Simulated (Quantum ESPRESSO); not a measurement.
## A series of single points on HfB

System: HfB (2 atoms in the cell).
Method: Kohn-Sham DFT of a periodic cell, PBE, SSSP 1.3 efficiency PBE, no spin polarisation (Quantum ESPRESSO 7.5).

The 7 runs differ only in the geometry, by an even scaling of the cell at fixed fractional positions. The structure derives from an entry of the Crystallography Open Database.

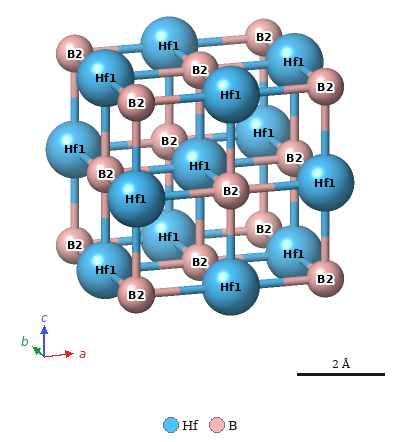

Figure 1. The structure of run 4 (ball-and-stick view of the cell 4 times as large as that of the calculation, set on its symmetry axes, seen slightly off an axis; atoms are numbered from 1 in the order of the input).

**Input file of run 4**
```
&CONTROL
  calculation = 'scf'
  prefix = 'pwscf'
  outdir = './tmp'
  pseudo_dir = './pseudo'
  tprnfor = .true.
  tstress = .true.
  disk_io = 'low'
/
&SYSTEM
  ibrav = 0
  nat = 2
  ntyp = 2
  ecutwfc = 60
  ecutrho = 440
  nbnd = 13
  occupations = 'smearing'
  smearing = 'fd'
  degauss = 0.00367493
/
&ELECTRONS
  conv_thr = 4d-10
  electron_maxstep = 120
  mixing_beta = 0.5
/
ATOMIC_SPECIES
Hf   178.4900 Hf-sp.oncvpsp.upf
B     10.8100 b_pbe_v1.4.uspp.F.UPF
CELL_PARAMETERS angstrom
   0.0000000000    2.3100000000    2.3100000000
   2.3100000000    0.0000000000    2.3100000000
   2.3100000000    2.3100000000    0.0000000000
ATOMIC_POSITIONS crystal
Hf     0.5000000000    0.5000000000    0.5000000000
B      0.0000000000    0.0000000000    0.0000000000
K_POINTS automatic
10 10 10 0 0 0
```

**File pp_density.in of run 4**
```
&INPUTPP
  prefix = 'pwscf'
  outdir = './tmp'
  filplot = 'density.dat'
  plot_num = 0
/
&PLOT
  nfile = 1
  filepp(1) = 'density.dat'
  iflag = 3
  output_format = 6
  fileout = 'density.cube'
/
```

**File pp_potential.in of run 4**
```
&INPUTPP
  prefix = 'pwscf'
  outdir = './tmp'
  filplot = 'potential.dat'
  plot_num = 11
/
&PLOT
  nfile = 1
  filepp(1) = 'potential.dat'
  iflag = 3
  output_format = 6
  fileout = 'potential.cube'
/
```

Command:
```bash
OMP_NUM_THREADS=1 pw.x -in pw.in > pw.out
OMP_NUM_THREADS=1 pp.x -in pp_density.in > pp_density.out
OMP_NUM_THREADS=1 pp.x -in pp_potential.in > pp_potential.out
```

Run 2 has the same physical settings and fractional positions; its lattice vectors (Å) are:
```
   0.000000    2.278780    2.278780
   2.278780    0.000000    2.278780
   2.278780    2.278780    0.000000
```

**Results, with one run withheld**

```csv
run,volume per atom (Å³),"free energy per atom, from the lowest run given (meV)",pressure (GPa)
1,11.587,290.50,49.93
2,11.833,?,?
3,12.080,157.93,36.51
4,12.326,106.22,30.66
5,12.573,63.14,25.30
6,12.819,27.96,20.39
7,13.066,0.00,15.90
```

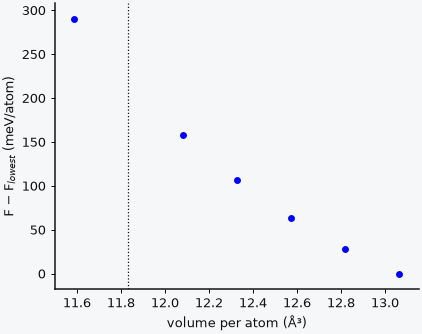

Figure 2. Free energy per atom of the runs given; the dotted line marks run 2.

Fit the runs given and predict run 2.

A cubic polynomial in V^(−2/3) (the Birch–Murnaghan form), fitted to the 6 runs given, misses them by at most 0.06 meV per atom. With x = V^(−2/3) − 0.18674 Å⁻², it reads F = 93.906 + 18177 x + 5.656e+05 x² − 3.7886e+05 x³ (meV per atom). At run 2 it gives 219.19 meV per atom, and the run itself gives 219.06. The slope of the fit gives a pressure −dF/dV of 43.01 GPa there, and the run prints 42.92 GPa. The two needn't agree exactly: the fit is approximate, and the printed stress carries an error of its own. The fit has no minimum inside this range.

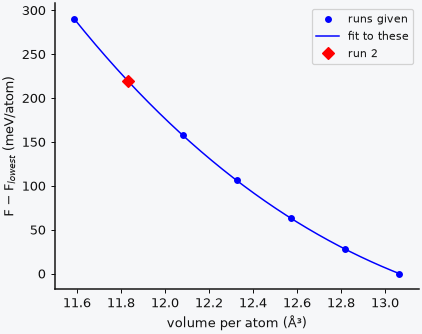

Figure 3. The fit and the withheld run.

**Some lines of the output (run 2)**
```
[...]
     number of k points=    47  Fermi-Dirac smearing, width (Ry)=  0.0037
     total energy              =    -119.19025515 Ry
     total energy              =    -119.24185787 Ry
     total energy              =    -119.24287065 Ry
     total energy              =    -119.24290830 Ry
     total energy              =    -119.24295260 Ry
     total energy              =    -119.24295459 Ry
     total energy              =    -119.24295535 Ry
     total energy              =    -119.24295536 Ry
     the Fermi energy is    15.5106 ev
!    total energy              =    -119.24295536 Ry
     The total energy is F=E-TS. E is the sum of the following terms:
     Computing stress (Cartesian axis) and pressure
          total   stress  (Ry/bohr**3)                   (kbar)     P=      429.16
```

Notes: Spin–orbit coupling is left out, which matters for Hf.

Timing: 7 timed runs behind this (PBE single point; inputs of 2 atoms) needed 19 to 35 s of wall time each (median 24 s), on one thread of AMD EPYC 7R43 (Zen 3). The hosts were shared, so the times are rough.
